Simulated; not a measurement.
System: Ca2AsI, space group R-3m, 4 atoms in the cell.

```yaml
crystal:
  lattice:
    - [2.19850, 1.26930, 7.43000]
    - [-2.19850, 1.26930, 7.43000]
    - [0.00000, -2.53861, 7.43000]
  atoms:
    - { symbol: Ca, position: [0.23130, 0.23130, 0.23130] }
    - { symbol: Ca, position: [0.76870, 0.76870, 0.76870] }
    - { symbol: As, position: [0.50000, 0.50000, 0.50000] }
    - { symbol: I, position: [0.00000, 0.00000, 0.00000] }
```

Computed with an electronic-structure code: DFT, PBE, all-electron PAW with datasets made for the crystal, scalar-relativistic, no spin polarisation, 8×8×8 k mesh, 280 eV cutoff, Fermi-Dirac smearing of 0.01 eV.

What does the calculation give for the electronic structure? The path is Γ–T–H2–H0–L–Γ–S0–S2–F.

The material is gapped. The gap along this path is 1.55 eV and indirect, from the valence-band top at Γ to the conduction-band bottom at F; the smallest direct gap is 1.85 eV, at F. Two bands meet at the valence-band top at Γ: it is doubly degenerate (spin aside). The top valence band spans 0.6 eV and the lowest conduction band 1.5 eV. The direct gaps are 2.50 eV at L, 2.19 eV at Γ and 2.63 eV at T.

Spin-orbit coupling is left out, which matters for I.

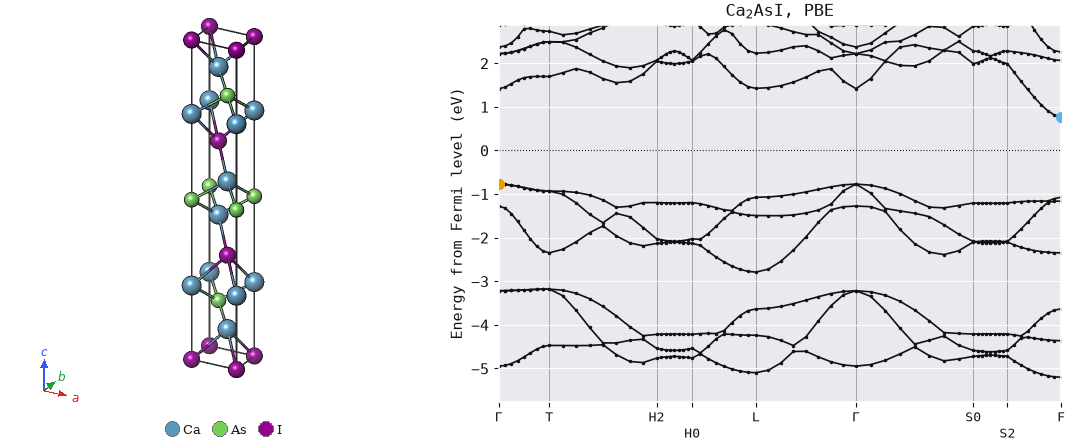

Band structure, beside the structure. Energies are counted from the Fermi level. The path runs straight from each named point to the next.

Cost: the run behind this (4 atoms in its input) needed 24 s on one thread (processor not recorded). The program was a development build.
